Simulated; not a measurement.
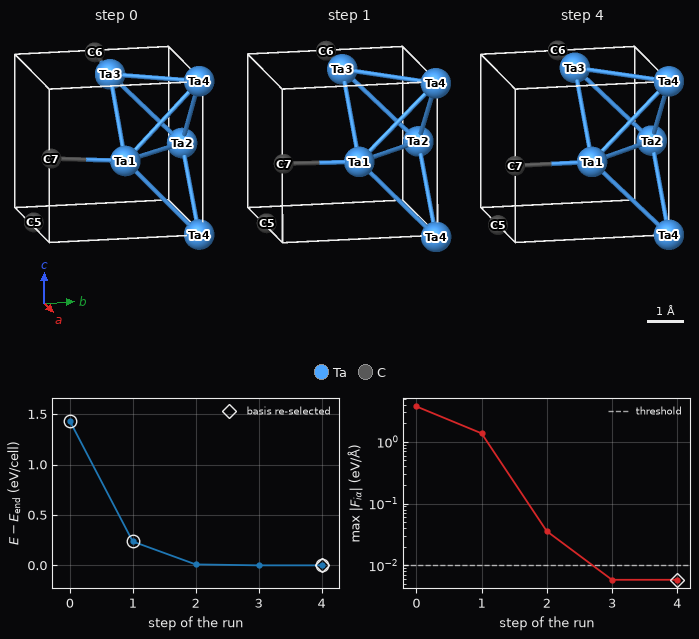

Frames of a relaxation of crystalline Ta₄C₃ (set up in P1), marked on the history of the run. Style: ball-and-stick. Shown: the cell of the calculation, slightly off an axis.

Case: all atoms moved at random, sigma 0.1 Å for each component; relaxed back.

Theory: DFT PBE, scalar-relativistic, plane waves, PAW. Settings: plane-wave cutoff 420 eV; k-point mesh 8 × 8 × 8; occupations gaussian; smearing width 0.15 eV; no spin polarisation; cell and atoms relaxed; force threshold 0.01 eV/Å; at most 80 steps.

Question: What happens along the run?

Answer: Ta3 moves most: 0.23 Å along [−1 0 1]. Largest moves by element: Ta 0.23 Å, C 0.21 Å. The cell doesn't change. Some distances before and after: Ta3–Ta4 3.426 → 3.139 Å, Ta1–Ta3 3.421 → 3.139 Å, Ta1–Ta3 (another image) 2.858 → 3.139 Å, Ta3–Ta4 (another image) 2.868 → 3.140 Å. Bond angles that change, for instance: Ta2–C7–Ta2 163.9° → 180.0°, Ta3–C5–Ta3 166.0° → 180.0°, Ta4–C6–Ta4 168.1° → 180.0°. The space group (tolerance 0.01 Å) goes from P1 (No. 1) to Pm-3m (No. 221). After 3 accepted moves (4 points after the start) the energy has fallen by 1.433 eV per cell of the calculation. The largest force component goes from 3.7 to 0.0059 eV/Å. The pressure goes from 8.15 to −0.03 GPa. The SCF was repeated once at an unchanged geometry on a basis and grid sized afresh for the cell, which shifted the energy by less than 0.05 meV per cell of the calculation at most. The run took 3.1 min on 2 threads of AMD EPYC 7R43 64-Core Processor (Zen 3), with other jobs on the host, peak memory 0.92 GiB. From step 0 to 1: Ta3 moves most (0.20 Å), volume +1.2 %, energy −1.196 eV per cell of the calculation. From step 1 to 4: C5 moves most (0.09 Å), volume −1.1 %, energy −0.237 eV per cell of the calculation.
